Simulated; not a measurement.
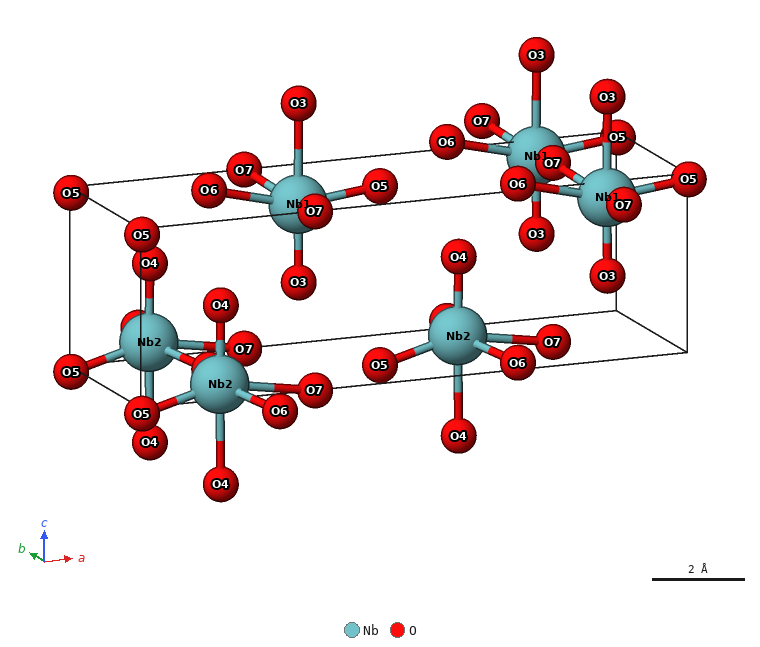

Fig. 1: The structure (ball-and-stick view of the cell 2 times as large as that of the calculation, set on its symmetry axes, seen slightly off an axis; bonded neighbours outside the cell are drawn too; atoms are numbered from 1 in the order of the input). Near neighbours in the crystal (not all of them lie inside the picture): Nb has 6 O at 1.76 to 2.30 Å; O has 2 Nb at 1.76 to 2.26 Å; O has 3 Nb at 2.00 to 2.30 Å.

**Nb$_{2}$O$_{5}$: a changed input and its effect**

System: Nb$_{2}$O$_{5}$ (Cm, 7 atoms in the cell).
Method of the first run: DFT PBE, scalar-relativistic, plane waves, PAW, PAW set soft_1, no spin polarisation.

The structure derives from a Materials Project entry. Text and figures count atoms from 1; the logs count them from 0 in places.

Input, the first run:
```yaml
crystal:
  lattice:
    - [6.4872092579, -1.9221783285, 0.0107157237]
    - [6.4872092579, 1.9221783285, 0.0107157237]
    - [-0.0520718738, 0.0, 4.0283885796]
  atoms:
    - { symbol: Nb, position: [0.8528765537, 0.8528765537, 0.9118650952] }
    - { symbol: Nb, position: [0.1448148989, 0.1448148989, 0.0873243959] }
    - { symbol: O, position: [0.8541295947, 0.8541295947, 0.4738836282] }
    - { symbol: O, position: [0.1468300011, 0.1468300011, 0.5273908116] }
    - { symbol: O, position: [0.0027901159, 0.0027901159, -0.0334675021] }
    - { symbol: O, position: [0.6903915647, 0.6903915647, 0.0385263254] }
    - { symbol: O, position: [0.3192644844, 0.3192644844, 0.9983733706] }
basis:
  ecutwfc: 520.0
kpoints:
  mp_grid: { grid: [8, 8, 8] }
hamiltonian:
  xc: pbe
  pseudopotentials: { kind: paw, paw: { folder: soft_1 } }
scf:
  occupations: { method: gaussian, width: 0.05 }
output:
  forces: true
  stress: true
  eigenvalues: true
```

Launched with:
```bash
dft run input.yaml --threads 4 --pin off --max-ram 8192MiB --backend cpu --events-out ev --progress --plain --runs-dir out
```

Hardware: 4 threads of Arm Neoverse V2, 24 GiB of memory available, shared host.

Output, shortened to warnings, some set-up lines, iterations and results (the first run):
```
Basis set: ecut = 520 eV, 2717 PW (Γ), exchange–correlation on 108×108×60 points (8 copies of the dense FFT grid, shifted against one another)
Symmetry: 2 space group operations
k-points: 150 of 512 (time reversal used)
Initial density: superposition of atomic densities (chi_scale 0.1, normalization cell, long waves kept (reshape's long-wave potential 0.04 eV rms))
[...]
SCF iter   1: F=—  HF=-11949.720836 eV  |F-HF|=—  |Δ(HF+E_count)|=         —  Δρ=9.55e-2  dr2=9.51e0  ethr=3.10e-3  ⟨swp⟩=6.1  Hψ=20652  notcnv=0
SCF iter   2: F=—  HF=-11948.133142 eV  |F-HF|=—  |Δ(HF+E_count)|=    1.59e0  Δρ=5.18e-2  dr2=1.39e0  ethr=3.10e-3  ⟨swp⟩=3.0  Hψ=11050  notcnv=0  defer=199
SCF iter   3: F=—  HF=-11947.968682 eV  |F-HF|=—  |Δ(HF+E_count)|=   1.64e-1  Δρ=2.31e-2  dr2=3.60e-1  ethr=2.48e-3  ⟨swp⟩=2.0  Hψ=8150  notcnv=0  defer=49
SCF iter   4: F=—  HF=-11947.987140 eV  |F-HF|=—  |Δ(HF+E_count)|=   1.85e-2  Δρ=1.28e-2  dr2=1.47e-1  ethr=6.43e-4  ⟨swp⟩=2.5  Hψ=8858  notcnv=0  defer=210
SCF iter   5: F=—  HF=-11947.969641 eV  |F-HF|=—  |Δ(HF+E_count)|=   1.75e-2  Δρ=2.49e-3  dr2=1.05e-2  ethr=2.63e-4  ⟨swp⟩=2.0  Hψ=7820  notcnv=0  defer=60
SCF iter   6: F=—  HF=-11947.975670 eV  |F-HF|=—  |Δ(HF+E_count)|=   6.03e-3  Δρ=1.33e-3  dr2=2.41e-3  ethr=1.88e-5  ⟨swp⟩=2.0  Hψ=7118  notcnv=0  defer=61
SCF iter   7: F=—  HF=-11947.976855 eV  |F-HF|=—  |Δ(HF+E_count)|=   1.18e-3  Δρ=8.51e-4  dr2=8.09e-4  ethr=4.31e-6  ⟨swp⟩=2.0  Hψ=7614  notcnv=0  defer=61
SCF iter   8: F=—  HF=-11947.976973 eV  |F-HF|=—  |Δ(HF+E_count)|=   1.17e-4  Δρ=2.87e-4  dr2=8.07e-5  ethr=1.45e-6  ⟨swp⟩=2.0  Hψ=7343  notcnv=0  defer=61
SCF iter   9: F=—  HF=-11947.976820 eV  |F-HF|=—  |Δ(HF+E_count)|=   1.52e-4  Δρ=1.08e-4  dr2=1.41e-5  ethr=1.44e-7  ⟨swp⟩=2.0  Hψ=7550  notcnv=0  defer=61
SCF iter  10: F=—  HF=-11947.976834 eV  |F-HF|=—  |Δ(HF+E_count)|=   1.36e-5  Δρ=1.03e-4  dr2=8.64e-6  ethr=2.52e-8  ⟨swp⟩=2.0  Hψ=7879  notcnv=0  defer=61
SCF iter  11: F=—  HF=-11947.976833 eV  |F-HF|=—  |Δ(HF+E_count)|=   6.26e-7  Δρ=1.10e-5  dr2=1.23e-7  ethr=1.54e-8  ⟨swp⟩=2.0  Hψ=7679  notcnv=0  defer=61
SCF iter  12: F=-11947.976833 eV  HF=-11947.976833 eV  |F-HF|=9.30e-9  |Δ(HF+E_count)|=   3.53e-7  Δρ=7.58e-6  dr2=5.42e-8  ethr=1.79e-10  ⟨swp⟩=6.7  Hψ=18753  notcnv=0
SCF 1 converged in 12 iterations: F = -11947.976833 eV  dr2 = 5.42e-8
SCF converged after 12 iterations
Free energy (F): -11947.976833 eV
Harris-Foulkes:  -11947.976833 eV  (|F-HF|=9.30e-9)
Internal energy: -11947.976833 eV  (E = F + TS)
E sigma→0 (E₀):  -11947.976833 eV
Fermi energy:    7.181028 eV
--- Per-component energies (eV) ---
  E_band       = -495.338664
  E_kinetic    = 1581.790709
  E_local      = -4622.667706  (includes V_loc(G=0)·N_el)
  E_nonlocal   = 441.444963
  E_hartree    = 1702.947688
  E_xc         = -687.426397
  E_vxc        = -854.841748  (∫ρ·V_xc dr)
  E_paw        = -6973.896860  (= ΣΔE_a)
  E_vpaw       = -446.961701  (= ΣTr[D̂ρ^β])
  E_aug_tail   = 0.001086  (compensation charges beyond the density's cutoff)
  E_ewald      = -3390.170316
  E_smearing   = -0.000000  (= −TS)
  E_closure    = -0.000000  (closes the sum)
  Σ components = -11947.976833   (vs F -11947.976833, Δ=0.00e0)
--- Forces (eV/Å), atoms counted from 1 ---
  atom   1  Nb     0.49929603    -0.00000000     0.53520426
  atom   2  Nb     0.39587839     0.00000000    -0.43468868
  atom   3  O     -0.01934446    -0.00000000     0.04950687
  atom   4  O      0.03977928     0.00000000    -0.12738403
  atom   5  O     -0.19541547    -0.00000000     0.76324052
  atom   6  O     -0.43954097     0.00000000    -0.44733667
  atom   7  O     -0.28066693     0.00000000    -0.33872617
  max |Σ_I F_I| component: 1.84e-4 eV/Å
--- Stress (GPa, compression-positive) ---
       -2.544100       0.000000      -0.420550
        0.000000      -1.543118      -0.000000
       -0.420550      -0.000000       1.580754
  P = ⅓ Tr σ = -0.8355 GPa (-8.355 kbar)
```

For the second run the input was changed thus:
```diff
-  ecutwfc: 520.0
+  ecutwfc: "22.0 Ry"
+  hubbard: { sites: [{ species: Nb, l: d, u_eff: 3.0 }], double_counting: amf }
```

What does this change do to the results?

The total energies belong to different models, so their difference says nothing on which is more stable or more accurate. The gap on the mesh goes from 2.29 to 2.35 eV. The pressure goes from −0.84 to −1.37 GPa. The number of SCF iterations is the same. The plane waves at Γ go from 2717 to 1179. On the same kind of shared host the second run took about 0.63 times as long.

Output, shortened to warnings, some set-up lines, iterations and results (the second run):
```
Warning: basis.ecutwfc = 299.325248705868 eV is below the records' recommended 420 eV, and the density's cutoff is lower with it unless basis.ecutrho_ratio is high enough to keep the records' density cutoff: compare with a run at a higher cutoff
Basis set: ecut = 299.325248705868 eV, 1179 PW (Γ), exchange–correlation on 80×80×48 points (8 copies of the dense FFT grid, shifted against one another)
Symmetry: 2 space group operations
k-points: 150 of 512 (time reversal used)
Initial density: superposition of atomic densities (chi_scale 0.1, normalization cell, long waves of neutral atoms under a Hubbard term (reshape's long-wave potential 0.04 eV rms, cloud 2.30 Å wide))
[...]
SCF iter   1: F=—  HF=-11947.871892 eV  |F-HF|=—  |Δ(HF+E_count)|=         —  Δρ=8.98e-2  dr2=8.61e0  ethr=3.10e-3  ⟨swp⟩=5.6  Hψ=21376  notcnv=0
SCF iter   2: F=—  HF=-11946.437162 eV  |F-HF|=—  |Δ(HF+E_count)|=    1.43e0  Δρ=5.01e-2  dr2=1.16e0  ethr=3.10e-3  ⟨swp⟩=2.3  Hψ=10365  notcnv=0  defer=197
SCF iter   3: F=—  HF=-11946.304549 eV  |F-HF|=—  |Δ(HF+E_count)|=   1.33e-1  Δρ=2.28e-2  dr2=3.55e-1  ethr=2.07e-3  ⟨swp⟩=2.0  Hψ=8147  notcnv=0  defer=197
SCF iter   4: F=—  HF=-11946.309759 eV  |F-HF|=—  |Δ(HF+E_count)|=   5.21e-3  Δρ=1.38e-2  dr2=1.59e-1  ethr=6.34e-4  ⟨swp⟩=2.3  Hψ=8004  notcnv=0  defer=198
SCF iter   5: F=—  HF=-11946.292092 eV  |F-HF|=—  |Δ(HF+E_count)|=   1.77e-2  Δρ=2.99e-3  dr2=1.32e-2  ethr=2.84e-4  ⟨swp⟩=2.0  Hψ=8109  notcnv=0  defer=198
SCF iter   6: F=—  HF=-11946.297898 eV  |F-HF|=—  |Δ(HF+E_count)|=   5.81e-3  Δρ=1.25e-3  dr2=2.13e-3  ethr=2.36e-5  ⟨swp⟩=2.1  Hψ=7374  notcnv=0  defer=198
SCF iter   7: F=—  HF=-11946.298731 eV  |F-HF|=—  |Δ(HF+E_count)|=   8.32e-4  Δρ=7.27e-4  dr2=6.28e-4  ethr=3.81e-6  ⟨swp⟩=2.0  Hψ=7764  notcnv=0  defer=198
SCF iter   8: F=—  HF=-11946.298868 eV  |F-HF|=—  |Δ(HF+E_count)|=   1.37e-4  Δρ=2.22e-4  dr2=5.74e-5  ethr=1.12e-6  ⟨swp⟩=2.0  Hψ=7374  notcnv=0  defer=198
SCF iter   9: F=—  HF=-11946.298945 eV  |F-HF|=—  |Δ(HF+E_count)|=   7.72e-5  Δρ=8.40e-5  dr2=8.54e-6  ethr=1.03e-7  ⟨swp⟩=2.0  Hψ=7243  notcnv=0  defer=198
SCF iter  10: F=—  HF=-11946.298955 eV  |F-HF|=—  |Δ(HF+E_count)|=   9.83e-6  Δρ=7.56e-5  dr2=4.80e-6  ethr=1.52e-8  ⟨swp⟩=2.0  Hψ=8053  notcnv=0  defer=198
SCF iter  11: F=—  HF=-11946.298954 eV  |F-HF|=—  |Δ(HF+E_count)|=   3.38e-7  Δρ=9.39e-6  dr2=1.05e-7  ethr=8.57e-9  ⟨swp⟩=2.0  Hψ=7795  notcnv=0  defer=198
SCF iter  12: F=-11946.298954 eV  HF=-11946.298954 eV  |F-HF|=1.70e-8  |Δ(HF+E_count)|=   1.96e-7  Δρ=6.71e-6  dr2=4.15e-8  ethr=1.79e-10  ⟨swp⟩=10.0  Hψ=19650  notcnv=0
SCF 1 converged in 12 iterations: F = -11946.298954 eV  dr2 = 4.15e-8
SCF converged after 12 iterations
Free energy (F): -11946.298954 eV
Harris-Foulkes:  -11946.298954 eV  (|F-HF|=1.70e-8)
Internal energy: -11946.298954 eV  (E = F + TS)
E sigma→0 (E₀):  -11946.298954 eV
Fermi energy:    7.227668 eV
--- Per-component energies (eV) ---
  E_band       = -496.377937
  E_kinetic    = 1595.881979
  E_local      = -4620.634076  (includes V_loc(G=0)·N_el)
  E_nonlocal   = 428.407107
  E_hartree    = 1700.985579
  E_xc         = -691.332916
  E_vxc        = -859.877693  (∫ρ·V_xc dr)
  E_hubbard    = -0.052585  (on-site DFT+U / exact-exchange correction)
  E_vhub       = -0.105171  (the Hubbard potential's part of the band-sum identity)
  E_paw        = -6969.400646  (= ΣΔE_a)
  E_vpaw       = -442.038734  (= ΣTr[D̂ρ^β])
  E_aug_tail   = 0.016921  (compensation charges beyond the density's cutoff)
  E_ewald      = -3390.170316
  E_smearing   = -0.000000  (= −TS)
  E_closure    = 0.000000  (closes the sum)
  Σ components = -11946.298954   (vs F -11946.298954, Δ=0.00e0)
DFT+U double counting: amf (around mean field; hamiltonian.hubbard.double_counting)
--- Forces (eV/Å), atoms counted from 1 ---
  atom   1  Nb     0.52416842    -0.00000000     0.45166718
  atom   2  Nb     0.33939033     0.00000000    -0.34976158
  atom   3  O     -0.03698940    -0.00000000     0.12498818
  atom   4  O      0.03594184     0.00000000    -0.22637155
  atom   5  O     -0.17367607    -0.00000000     0.75504388
  atom   6  O     -0.42716110     0.00000000    -0.44015424
  atom   7  O     -0.26166659     0.00000000    -0.31556720
  max |Σ_I F_I| component: 1.55e-4 eV/Å
--- Stress (GPa, compression-positive) ---
       -3.299086       0.000000      -0.415993
        0.000000      -1.948012      -0.000000
       -0.415993      -0.000000       1.124931
  P = ⅓ Tr σ = -1.3741 GPa (-13.741 kbar)
Occupation matrices written to [file]
```

The two runs side by side:

```csv
quantity,the first run,the second run
outcome,converged,converged
free energy per atom (eV),−1706.8538,−1706.6141
gap on the mesh (eV),2.29,2.35
pressure (GPa),−0.84,−1.37
largest force (eV/Å),0.788,0.775
SCF iterations,12,12
irreducible k-points,150,150
plane waves at Γ,2717,1179
wall time (shared host),15 s,9.4 s
```

For the second run: These settings are looser than, or depart from, a standard set-up, so the numbers are not reference values for this system. Warnings: the cutoff is below the recommended one.
